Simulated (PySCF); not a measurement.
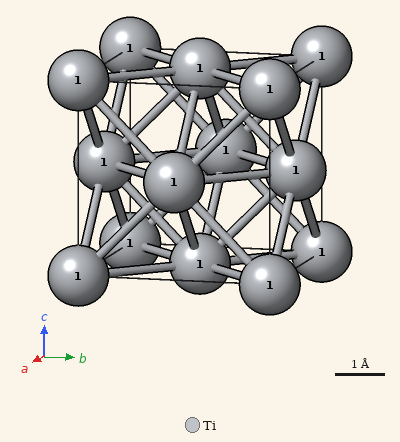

The structure (ball-and-stick view of the cell 4 times as large as that of the calculation, set on its symmetry axes, seen slightly off an axis; atoms are numbered from 1 in the order of the input). An atom can appear more than once, as a periodic image. Near neighbours in the periodic cell (some may lie outside the picture): Ti has 12 Ti at 2.87 Å.

**Ti: converge calculation**

System: Ti (Fm-3m, 1 atom in the cell).
Method: Kohn-Sham DFT of a periodic cell in Gaussian orbitals, PBE, DZVP-MOLOPT-SR/GTH-PBE, no spin polarisation (PySCF 2.14.0).

The structure derives from an entry of the Crystallography Open Database. It belongs to a series of runs on one base structure; here: precision = 1e-05.

The input
```python
import json
import numpy as np
from pyscf.pbc import gto, scf, dft, df

cell = gto.Cell()
cell.basis = 'DZVP-MOLOPT-SR-GTH-q12'
cell.pseudo = 'GTH-PBE-q12'
cell.fromfile('Ti.xyz')
cell.ke_cutoff = 236  # hartree
cell.exp_to_discard = 0.02
cell.precision = 1e-05
cell.space_group_symmetry = True
cell.symmorphic = False
cell.max_memory = 2940  # MB
cell.verbose = 4
cell.build()

res = {}
kpts = cell.make_kpts([3, 3, 3], space_group_symmetry=True, time_reversal_symmetry=True)
cell.space_group_symmetry = False  # the mesh holds the operations; no search on the supercells of the integral code
mf = dft.KRKS(cell, kpts, xc='pbe')
mf = mf.multigrid_numint()
mf = mf.smearing(sigma=0.00183747, method='fermi')  # hartree
mf.conv_tol = 1e-07
mf.max_cycle = 60

mf.kernel()
res.update(converged=bool(mf.converged), e_tot=mf.e_tot, nelec=cell.nelectron, nao=cell.nao, mesh=list(map(int, cell.mesh)), a=cell.lattice_vectors().tolist(), coords=cell.atom_coords().tolist(),
           mo_energy=[np.real(x).tolist() for x in mf.mo_energy], mo_occ=[np.real(x).tolist() for x in mf.mo_occ])
res.update(e_free=mf.e_free, e_zero=mf.e_zero)
res.update(kpts=kpts.kpts_scaled_ibz.tolist(), weights=kpts.weights_ibz.tolist())
res['parts'] = {k: float(np.real(v)) for k, v in mf.scf_summary.items() if np.isscalar(v)}
json.dump(res, open('results.json', 'w'))
if not mf.converged:
    raise SystemExit('SCF not converged')

print('levels (eV)')
for i, kp in enumerate(res['kpts'][:40]):
    print('k %7.4f %7.4f %7.4f  ' % tuple(kp), ' '.join('%.3f' % (x * 27.211386) for x in res['mo_energy'][i][:11]))

mf = mf.to_khf()  # unfold to the whole mesh
kpts = mf.kpts
# Mulliken populations
dm, s = np.asarray(mf.make_rdm1()), np.asarray(mf.get_ovlp())
sites = cell.aoslice_by_atom()[:, 2:]
tot = np.einsum('kij,kji->i', dm, s).real / len(kpts)
res['mulliken'] = [cell.atom_charge(i) - tot[a0:a1].sum() for i, (a0, a1) in enumerate(sites)]
print('Mulliken charges', np.round(res['mulliken'], 5))
res['meta_lowdin'] = mf.mulliken_meta()[1].tolist()
res['done'] = True
json.dump(res, open('results.json', 'w'))
```

File Ti.xyz
```
1
Lattice="0.0000000000 2.0300000000 2.0300000000 2.0300000000 0.0000000000 2.0300000000 2.0300000000 2.0300000000 0.0000000000" Properties=species:S:1:pos:R:3 pbc="T T T"
Ti     0.0000000000      0.0000000000      0.0000000000
```

Run on 2 threads of Arm Neoverse V1, 24 GiB of memory available, shared host.

Launch command:
```bash
OMP_NUM_THREADS=2 python -u run.py > log
```

What the program printed
```
Discarded 0 diffused primitive functions, 0 contracted functions
time reversal: False
k-points in IBZ                         weights
  0:  0.000000,  0.000000,  0.000000    1/27
  1:  0.666667,  0.666667,  0.000000    6/27
  2:  0.666667,  0.666667,  0.333333    12/27
  3:  0.666667,  0.666667,  0.666667    8/27

******** <class 'pyscf.pbc.scf.smearing.SmearingKsymAdaptedKRKS'> ********
method = SmearingKsymAdaptedKRKS
initial guess = minao
damping factor = 0
level_shift factor = 0
DIIS = <class 'pyscf.scf.diis.CDIIS'>
diis_start_cycle = 1
diis_space = 8
diis_damp = 0
SCF conv_tol = 1e-07
SCF conv_tol_grad = None
SCF max_cycles = 60
direct_scf = True
direct_scf_tol = 1e-13

******** PBC SCF flags ********
N kpts (BZ) = 27
N kpts (IBZ) = 4
Exchange divergence treatment (exxdiv) = ewald
    madelung (= occupied orbital energy shift) = 0.1991957737958089
    Total energy shift due to Ewald probe charge = -1/2 * Nelec*madelung = -1.19517464277
DF object = <pyscf.pbc.df.fft.FFTDF object>
XC functionals = pbe
small_rho_cutoff = 0
Uniform grid, mesh = [39 39 39]
Set gradient conv threshold to 0.000316228
nelec by numeric integration = 12.00116401927643
init E= -58.3926772773222
    sigma = 0.00183747  Optimized mu = 0.53618342809  entropy = 0.502403765624
nelec by numeric integration = 11.99999999999501
    Total E(T) = -58.178576677359  Free energy = -58.1794998292062  E0 = -58.1790382532826
cycle= 1 E= -58.178576677359  delta_E= 0.214  |g|= 0.348  |ddm|= 4.33
    sigma = 0.00183747  Optimized mu = 0.488321551142  entropy = 0.995535335722
nelec by numeric integration = 11.999999999941464
    Total E(T) = -58.1665036401922  Free energy = -58.1683329065055  E0 = -58.1674182733489
cycle= 2 E= -58.1665036401922  delta_E= 0.0121  |g|= 0.438  |ddm|= 2.22
    sigma = 0.00183747  Optimized mu = 0.516815057881  entropy = 0.708136786625
nelec by numeric integration = 11.999999999977392
    Total E(T) = -58.1901559752896  Free energy = -58.1914571553909  E0 = -58.1908065653403
cycle= 3 E= -58.1901559752896  delta_E= -0.0237  |g|= 0.0237  |ddm|= 1.46
    sigma = 0.00183747  Optimized mu = 0.514866672478  entropy = 0.733302686469
nelec by numeric integration = 11.999999999975698
    Total E(T) = -58.190170360968  Free energy = -58.1915177826553  E0 = -58.1908440718116
cycle= 4 E= -58.190170360968  delta_E= -1.44e-05  |g|= 0.000637  |ddm|= 0.0678
    sigma = 0.00183747  Optimized mu = 0.514915263328  entropy = 0.732496110072
nelec by numeric integration = 11.999999999975753
    Total E(T) = -58.1901718891036  Free energy = -58.1915178287309  E0 = -58.1908448589173
cycle= 5 E= -58.1901718891036  delta_E= -1.53e-06  |g|= 8.18e-06  |ddm|= 0.00191
    sigma = 0.00183747  Optimized mu = 0.514914713726  entropy = 0.732507124954
nelec by numeric integration = 11.999999999975758
    Total E(T) = -58.1901718688716  Free energy = -58.1915178287385  E0 = -58.190844848805
cycle= 6 E= -58.1901718688716  delta_E= 2.02e-08  |g|= 5.29e-08  |ddm|= 2.5e-05
    sigma = 0.00183747  Optimized mu = 0.514914721085  entropy = 0.732506999436
nelec by numeric integration = 11.999999999975755
    Total E(T) = -58.1901718691021  Free energy = -58.1915178287384  E0 = -58.1908448489202
Extra cycle  E= -58.1901718691021  delta_E= -2.31e-10  |g|= 6.8e-08  |ddm|= 3.3e-07
converged SCF energy = -58.1901718691021
levels (eV)
k  0.0000  0.0000  0.0000   -44.103 -18.414 -18.414 -18.414 7.792 14.787 14.787 14.787 16.510 16.510 40.955
k  0.6667  0.6667  0.0000   -43.970 -18.957 -18.613 -18.613 11.054 12.651 15.236 16.820 16.820 17.327 28.847
k  0.6667  0.6667  0.3333   -43.936 -18.921 -18.915 -18.586 12.666 12.722 14.079 16.174 17.158 20.890 22.858
k  0.6667  0.6667  0.6667   -44.003 -18.989 -18.486 -18.486 10.569 13.937 14.907 14.907 17.029 17.029 25.375
Mulliken charges [-0.]
 ** Mulliken pop on meta-lowdin orthogonal AOs **
 ** Mulliken pop  **
pop of  0 Ti 3s           1.99821
pop of  0 Ti 4s           0.90996
pop of  0 Ti 5s           0.01421
pop of  0 Ti 3px          1.99958
pop of  0 Ti 3py          1.99958
pop of  0 Ti 3pz          1.99958
pop of  0 Ti 4px          0.01501
pop of  0 Ti 4py          0.01501
pop of  0 Ti 4pz          0.01501
pop of  0 Ti 3dxy         0.63261
pop of  0 Ti 3dyz         0.63261
pop of  0 Ti 3dz^2        0.53803
pop of  0 Ti 3dxz         0.63261
pop of  0 Ti 3dx2-y2      0.53803
pop of  0 Ti 4dxy         0.00782
pop of  0 Ti 4dyz         0.00782
pop of  0 Ti 4dz^2        0.01289
pop of  0 Ti 4dxz         0.00782
pop of  0 Ti 4dx2-y2      0.01289
pop of  0 Ti 4f-3         0.00148
pop of  0 Ti 4f-2         0.00349
pop of  0 Ti 4f-1         0.00094
pop of  0 Ti 4f+0         0.00231
pop of  0 Ti 4f+1         0.00094
pop of  0 Ti 4f+2         0.00011
pop of  0 Ti 4f+3         0.00148
 ** Mulliken atomic charges  **
charge of    0Ti =     -0.00000
```

Key numbers

```tsv
quantity	value
outcome	converged
space group (tolerance 0.01 Å)	Fm-3m (225)
electrons treated	12
free energy	−1583.4719 eV
total energy	−1583.4352 eV
Fermi energy	14.012 eV
gap on the k-point mesh	none (metallic)
wall time	1.7 min (CPU time 3.4 min)
peak memory	0.45 GiB
```

Settings noted for this run: precision = 1e-05. The settings depart from the standard set-up of this series, which can bear on the numbers. Points of doubt noted for this run: coarse mesh.
